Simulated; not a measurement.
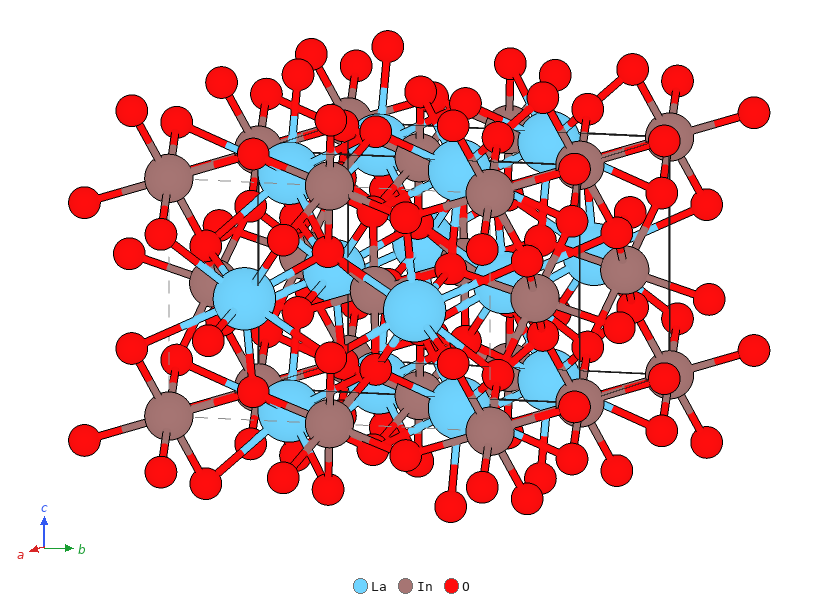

The image is a ball-and-stick drawing of a crystal, viewed slightly off an axis. Solid lines give the conventional unit cell, repeated here 2×1×1 times. A few atoms beyond the faces are included.

LaInO₃, space group Pnma (No. 62), a = 5.95 Å, b = 8.25 Å, c = 5.74 Å, α = 90.00°, β = 90.00°, γ = 90.00°.

Electronic-structure method: DFT, HSE06, plane waves, PAW. Parameters: a basis cut at 420 eV, Brillouin-zone sampling on a 4×2×4 mesh, no spin polarisation.

**Is it conducting or gapped at this level?**

An insulator at this level, with a gap of 4.31 eV, direct.

**Would the cell expand or shrink if it could?**

The computed pressure is -1.1 GPa (stretched: it would shrink).

The model was built from a structure listed in the Materials Project. Earlier steps of the study may have refined or changed the cell and positions. A calculation with the program used it as input.

Cost: the HSE06 single point behind this (20 atoms in its input) took 4.5 min of wall time on one NVIDIA H100 GPU, with 2 threads of AMD EPYC 7R13 (Zen 3). The host was shared with other jobs. The program was a development build.
